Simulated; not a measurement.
**Run report: CdIn₁₅P₁₆, geometry relaxation (part 2 of 2)**

Continued. System: CdIn₁₅P₁₆ (defect cell, 32 atoms in the cell). Method: DFT, PBE, plane waves, PAW, spin-polarised; cutoff 420 eV, 2×2×2 k-mesh, Gaussian smearing of 0.02 eV, collinear spins. The structure derives from a Materials Project entry. The run did not end well. It belongs to a series of runs on one base structure; here: Cd on a In site (a), charge +0, atoms relaxed at the host's cell. The settings are looser than a standard set-up, so the numbers are not reference values.

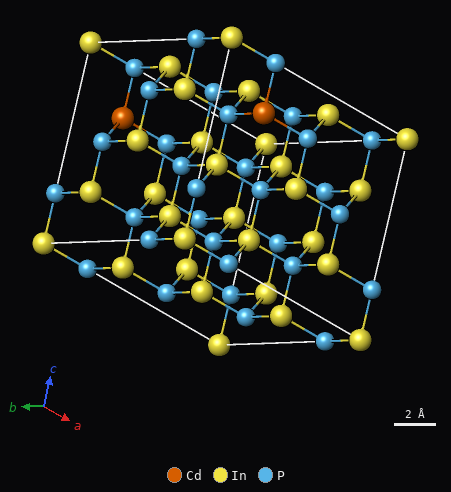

Fig. 1: The geometry at step 1 of the log (ball-and-stick view of the cell of the calculation, seen at an oblique angle).

### Output, continued
```
  k-point 0 ↑: bands = ["-95.4567", "-56.5125", "-56.5125", "-56.5125", "-7.8319", "-7.8319", "-7.8319", "-7.8319", "-7.8319", "-7.8315", "-7.8315", "-7.8315", "-7.8275", "-7.7906", "-7.7906", "-7.7906", "-7.7590", "-7.7429", "-7.7429", "-7.7429", "-7.6912", "-7.6912", "-7.6912", "-7.6905", "-7.6905", "-7.6783", "-7.6783", "-7.6783", "-7.6643", "-7.6591", "-7.6591", "-7.6591", "-7.6567", "-7.6567", "-7.6556", "-7.6556", "-7.6556", "-7.6520", "-7.6520", "-7.6520",
      "-7.6476", "-7.6476", "-7.6476", "-7.6436", "-7.6436", "-7.6418", "-7.6418", "-7.6418", "-7.6410", "-7.6032", "-7.6032", "-7.6032", "-7.6015", "-7.6015", "-7.6015", "-7.5909", "-7.5909", "-7.5909", "-7.5897", "-7.5843", "-7.5843", "-7.5791", "-7.5791", "-7.5791", "-7.5785", "-7.5785", "-7.5785", "-7.5632", "-7.5632", "-7.5615", "-7.5615", "-7.5615", "-7.5603", "-7.5603", "-7.5603", "-7.5599", "-7.5594", "-7.5594", "-7.5594", "-4.2127",
      "-4.2127", "-4.2127", "-4.0617", "-3.1756", "-3.1756", "-3.1756", "-3.0293", "-3.0293", "-3.0287", "-3.0287", "-3.0287", "-3.0274", "-3.0274", "-3.0274", "-2.8501", "-1.3736", "-1.3736", "-1.3114", "-1.3114", "-1.3114", "1.2471", "1.2471", "1.2471", "1.2525", "1.2525", "1.2525", "1.2626", "1.2626", "1.3063", "1.3063", "1.3063", "2.0320", "3.0772", "3.0772", "3.0772", "3.2662", "3.8410", "3.8410", "3.8410", "3.8531",
      "3.8531", "3.8531", "3.8968", "3.8968", "3.9716", "3.9790", "3.9790", "3.9790", "4.7451", "4.7451", "4.7451", "4.7464", "4.7731", "4.7731", "4.7831", "4.7831", "4.7831", "4.9807", "4.9807", "4.9807", "5.8522", "5.8522", "5.8522", "5.8600", "5.8600", "6.0427", "6.0427", "6.0427", "8.0606", "8.0606", "8.0606", "8.2143", "8.9162", "8.9162", "8.9162", "8.9275", "8.9275", "8.9275", "9.0031", "9.0031",
      "9.0545", "9.0545", "9.0545", "9.3246", "10.6457", "10.6457", "10.6515", "10.6515", "10.6515", "10.6750", "10.6750", "10.6750", "10.7315", "10.7315", "10.7315", "11.1057", "11.1354", "11.1354", "11.1354", "11.1608"]
  k-point 1 ↑: bands = ["-95.4567", "-56.5125", "-56.5125", "-56.5125", "-7.8499", "-7.8499", "-7.8443", "-7.8294", "-7.8239", "-7.8239", "-7.8187", "-7.8048", "-7.8048", "-7.8030", "-7.7905", "-7.7897", "-7.7699", "-7.7571", "-7.7571", "-7.7273", "-7.6946", "-7.6946", "-7.6797", "-7.6795", "-7.6795", "-7.6777", "-7.6717", "-7.6697", "-7.6697", "-7.6691", "-7.6683", "-7.6682", "-7.6678", "-7.6678", "-7.6647", "-7.6629", "-7.6610", "-7.6610", "-7.6582", "-7.6538",
      "-7.6538", "-7.6437", "-7.6437", "-7.6389", "-7.6352", "-7.6351", "-7.6316", "-7.6316", "-7.6234", "-7.6148", "-7.6093", "-7.6051", "-7.6008", "-7.5989", "-7.5926", "-7.5911", "-7.5896", "-7.5896", "-7.5859", "-7.5857", "-7.5857", "-7.5789", "-7.5729", "-7.5721", "-7.5717", "-7.5705", "-7.5705", "-7.5701", "-7.5695", "-7.5682", "-7.5682", "-7.5675", "-7.5669", "-7.5669", "-7.5611", "-7.5611", "-7.5581", "-7.5550", "-7.5536", "-4.5720",
      "-3.8417", "-3.8417", "-3.8308", "-3.7250", "-3.3773", "-3.3608", "-3.3608", "-3.2445", "-3.1689", "-2.9237", "-2.9237", "-2.8665", "-2.8563", "-2.6923", "-2.6923", "-1.3753", "-1.3741", "-1.3091", "-1.2894", "-1.2894", "0.9226", "0.9642", "1.1762", "1.1926", "1.1926", "1.2181", "1.2897", "1.2969", "1.2969", "1.5466", "1.8938", "2.5690", "2.6230", "2.6230", "2.9698", "3.3805", "3.4179", "3.4179", "3.4375", "3.9286",
      "3.9686", "3.9686", "3.9742", "4.4580", "4.4580", "4.5446", "4.5565", "4.5565", "4.5594", "4.5726", "4.5766", "4.5950", "4.5950", "4.6497", "4.7411", "4.7411", "4.8245", "4.8932", "5.3763", "5.4056", "5.4056", "5.4516", "5.4747", "5.5737", "5.5810", "5.5810", "5.9929", "5.9929", "8.3846", "8.4278", "8.6305", "8.6305", "8.6761", "8.7581", "9.0707", "9.1669", "9.1669", "9.3952", "9.4053", "9.4053",
      "9.4116", "9.4559", "9.6152", "9.7938", "9.7979", "9.7979", "9.9055", "9.9114", "9.9590", "10.0429", "10.0429", "10.2526", "11.0115", "11.0115", "11.0336", "11.0581", "11.0920", "11.1241", "11.1241", "11.2123"]
  k-point 0 ↓: bands = ["-95.4397", "-56.4961", "-56.4961", "-56.4961", "-7.8291", "-7.8291", "-7.8288", "-7.8288", "-7.8288", "-7.8280", "-7.8280", "-7.8280", "-7.8229", "-7.7857", "-7.7857", "-7.7857", "-7.7541", "-7.7387", "-7.7387", "-7.7387", "-7.6895", "-7.6895", "-7.6895", "-7.6890", "-7.6890", "-7.6760", "-7.6760", "-7.6760", "-7.6626", "-7.6572", "-7.6572", "-7.6572", "-7.6545", "-7.6545", "-7.6539", "-7.6539", "-7.6539", "-7.6493", "-7.6493", "-7.6493",
      "-7.6463", "-7.6463", "-7.6463", "-7.6411", "-7.6411", "-7.6403", "-7.6392", "-7.6392", "-7.6392", "-7.6023", "-7.6023", "-7.6023", "-7.6009", "-7.6009", "-7.6009", "-7.5900", "-7.5900", "-7.5900", "-7.5888", "-7.5833", "-7.5833", "-7.5782", "-7.5782", "-7.5782", "-7.5777", "-7.5777", "-7.5777", "-7.5625", "-7.5625", "-7.5608", "-7.5608", "-7.5608", "-7.5596", "-7.5596", "-7.5596", "-7.5591", "-7.5584", "-7.5584", "-7.5584", "-4.1815",
      "-4.1815", "-4.1815", "-4.0092", "-3.0967", "-3.0967", "-3.0967", "-3.0025", "-3.0025", "-3.0025", "-3.0024", "-3.0024", "-3.0013", "-3.0013", "-3.0013", "-2.7847", "-1.3627", "-1.3627", "-1.2832", "-1.2832", "-1.2832", "1.2619", "1.2619", "1.2619", "1.2703", "1.2703", "1.2703", "1.2821", "1.2821", "1.3320", "1.3320", "1.3320", "2.0917", "3.1013", "3.1013", "3.1013", "3.3103", "3.8605", "3.8605", "3.8605", "3.8756",
      "3.8756", "3.8756", "3.9307", "3.9307", "4.0093", "4.0229", "4.0229", "4.0229", "4.7614", "4.7669", "4.7669", "4.7669", "4.8048", "4.8048", "4.8231", "4.8231", "4.8231", "5.0454", "5.0454", "5.0454", "5.8814", "5.8814", "5.8814", "5.8866", "5.8866", "6.1237", "6.1237", "6.1237", "8.0797", "8.0797", "8.0797", "8.2334", "8.9299", "8.9299", "8.9299", "8.9444", "8.9444", "8.9444", "9.0208", "9.0208",
      "9.0730", "9.0730", "9.0730", "9.3432", "10.6641", "10.6641", "10.6715", "10.6715", "10.6715", "10.7012", "10.7012", "10.7012", "10.7559", "10.7559", "10.7559", "11.1475", "11.1475", "11.1475", "11.1565", "11.1753"]
  k-point 1 ↓: bands = ["-95.4397", "-56.4961", "-56.4961", "-56.4961", "-7.8465", "-7.8465", "-7.8409", "-7.8261", "-7.8206", "-7.8206", "-7.8153", "-7.8015", "-7.8015", "-7.7993", "-7.7871", "-7.7849", "-7.7636", "-7.7515", "-7.7515", "-7.7246", "-7.6927", "-7.6927", "-7.6783", "-7.6782", "-7.6782", "-7.6758", "-7.6694", "-7.6678", "-7.6678", "-7.6673", "-7.6665", "-7.6657", "-7.6653", "-7.6653", "-7.6631", "-7.6604", "-7.6589", "-7.6589", "-7.6558", "-7.6517",
      "-7.6517", "-7.6419", "-7.6419", "-7.6369", "-7.6338", "-7.6326", "-7.6295", "-7.6295", "-7.6218", "-7.6140", "-7.6081", "-7.6042", "-7.6000", "-7.5983", "-7.5917", "-7.5904", "-7.5886", "-7.5886", "-7.5851", "-7.5849", "-7.5849", "-7.5781", "-7.5721", "-7.5712", "-7.5707", "-7.5696", "-7.5696", "-7.5693", "-7.5688", "-7.5674", "-7.5674", "-7.5667", "-7.5660", "-7.5660", "-7.5603", "-7.5603", "-7.5574", "-7.5543", "-7.5528", "-4.5383",
      "-3.8066", "-3.8009", "-3.8009", "-3.6797", "-3.3276", "-3.3171", "-3.3171", "-3.2068", "-3.1163", "-2.8785", "-2.8785", "-2.8297", "-2.8073", "-2.6571", "-2.6571", "-1.3644", "-1.3632", "-1.2807", "-1.2603", "-1.2603", "0.9404", "0.9794", "1.1917", "1.2119", "1.2119", "1.2306", "1.3122", "1.3196", "1.3196", "1.5723", "1.9381", "2.5872", "2.6489", "2.6489", "3.0297", "3.3999", "3.4457", "3.4457", "3.4733", "3.9583",
      "3.9978", "3.9978", "4.0069", "4.4862", "4.4862", "4.5620", "4.5769", "4.5769", "4.5863", "4.6019", "4.6062", "4.6288", "4.6288", "4.6836", "4.7951", "4.7951", "4.8755", "4.9385", "5.3988", "5.4396", "5.4396", "5.4881", "5.5160", "5.6287", "5.6287", "5.6502", "6.0573", "6.0573", "8.4129", "8.4423", "8.6528", "8.6528", "8.6977", "8.7750", "9.0895", "9.1802", "9.1802", "9.4146", "9.4332", "9.4350",
      "9.4350", "9.4772", "9.6422", "9.8127", "9.8185", "9.8185", "9.9179", "9.9221", "9.9791", "10.0596", "10.0596", "10.2908", "11.0271", "11.0271", "11.0513", "11.0770", "11.1099", "11.1474", "11.1474", "11.2291"]
End of that report.
Error: geometry relaxation did not converge after 1 steps: max|allowed force component| = 6.91e-2 eV/Å (threshold 2.5e-2). Raise `relax.max_steps` over both its present limit and 1, loosen `relax.f_tol`, or start from a geometry closer to equilibrium. Where this run's directory can be resumed (`checkpoint.write`), a resume goes on for up to `relax.max_steps` more
```

### What the run reported

```json
{"quantity": "outcome", "value": "not converged"}
{"quantity": "hardware", "value": "4 threads of Intel Xeon @ 2.10GHz (Emerald Rapids), 189 GiB of memory available, shared host"}
{"quantity": "wall time", "value": "85 s (CPU time 3.6 min)"}
{"quantity": "peak memory", "value": "3 GiB"}
```

Settings chosen away from the usual ones: Cd on a In site (a), charge +0, atoms relaxed at the host's cell. The run did not converge: “geometry relaxation did not converge after 1 steps: max|allowed force component| = 6.91e-2 eV/Å (threshold 2.5e-2). Raise `relax.max_steps` over both its present limit and 1, loosen `relax.f_tol`, or start from a geometry closer to equilibrium …” Its last values are not results.
